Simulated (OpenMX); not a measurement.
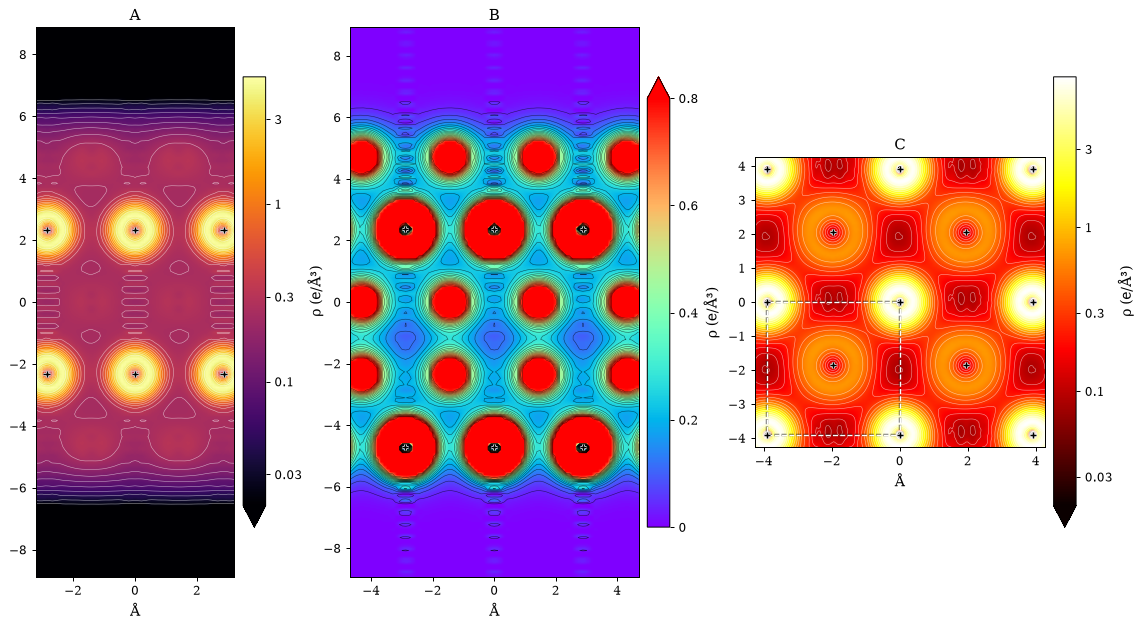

The valence charge density (pseudo) of 3 systems, each on a plane through atoms (crosses mark nuclei in the plane).

Computed with OpenMX, Kohn-Sham DFT of a periodic cell, PBE, OpenMX 2013 PBE set.

System 1: InP, the (011) plane of the conventional cell. Space group P1; a structure from a database of computed crystals, not necessarily the ambient phase; changed on purpose from its base cell (atoms moved at random by about 0.05 A).

System 2: Ta (slab), the (010) plane of the calculation cell, a cut from vacuum to vacuum. Not relaxed (largest force component 0.5 eV/Å).

```
Ta
1.0
     2.86010    0.00000    0.00000
    -0.95337    2.69653    0.00000
     0.00000    0.00000   24.34105
Ta
5
Direct
  0.50000 0.50000 0.30812
  0.00000 0.00000 0.40406
  0.50000 0.50000 0.50000
  0.00000 0.00000 0.59594
  0.50000 0.50000 0.69188
```

System 3: Au (slab), the (11̄0) plane of the calculation cell, a cut from vacuum to vacuum. Not relaxed (largest force component 0.5 eV/Å).

```cif
data_structure
_symmetry_space_group_name_H-M 'P 1'
_symmetry_Int_Tables_number 1
_cell_length_a 2.8928
_cell_length_b 2.8928
_cell_length_c 24.4478
_cell_angle_alpha 90.000
_cell_angle_beta 90.000
_cell_angle_gamma 120.000
_cell_volume 177.17
loop_
_atom_site_label
_atom_site_type_symbol
_atom_site_fract_x
_atom_site_fract_y
_atom_site_fract_z
_atom_site_occupancy
Au1 Au 0.66667 0.33333 0.30678 1
Au2 Au 0.33333 0.66667 0.40339 1
Au3 Au 0.00000 0.00000 0.50000 1
Au4 Au 0.66667 0.33333 0.59661 1
Au5 Au 0.33333 0.66667 0.69322 1
```

### Which map belongs to which system?

Panel A is system 2, Ta: the plane holds Ta. Ta–Ta (2.86 Å): the density is about 0.31 e/Å³ at the midpoint. Panel B is system 3, Au: the plane holds Au. Au–Au (2.89 Å): ρ is about 0.28 e/Å³ halfway. Panel C is system 1, InP: the plane holds In and P. In–P (2.71 Å): ρ is about 0.3 e/Å³ halfway.

Cost: 3 timed runs behind this (PBE single point; inputs of 2 to 5 atoms) took 1.9 to 7.5 min of wall time each, on one thread of various Arm Neoverse and Intel Xeon processors. Launch command of the longest: `openmx Au.dat -nt 1 > Au.std`. The hosts were shared, so the times are rough.
